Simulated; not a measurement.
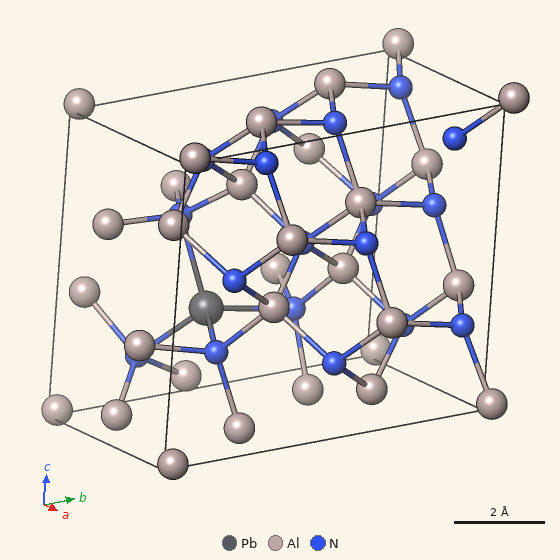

Ball-and-stick drawing of the structure, looking slightly off an axis. Lines trace the edges of the supercell. The host is AlN, in a cell of 36 sites, and the cell is neutral.

### What defect is present?

Lead on an aluminium site (a substitutional impurity). It is bonded to four N in a tetrahedral arrangement at about 2.2 to 2.3 Å.

Level of theory: DFT PBEsol, scalar-relativistic, plane waves, PAW. Settings were plane waves up to 420 eV, k-point mesh 2×2×2, Gaussian smearing of 0.02 eV, collinear spins.

### Is a magnetic moment found?

Yes, 1.0 μB in the cell.

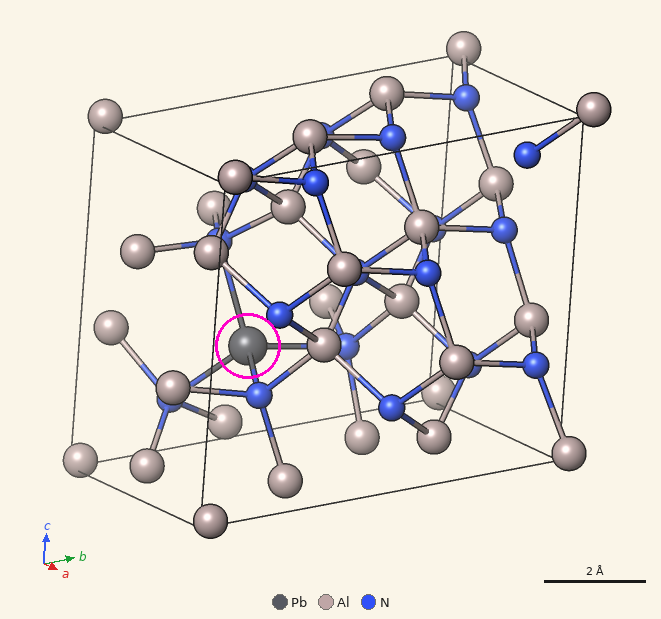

The same cell with a ring at the defect's site.

The atoms were relaxed in the host's cell with DFT PBEsol, scalar-relativistic, plane waves, PAW.

Run time: the PBEsol relaxation behind this (36 atoms in its input) took 42 s of wall time on 8 threads of Arm Neoverse V1, with a peak memory of 1.1 GiB. The machine was shared with other jobs. The program was a development build.
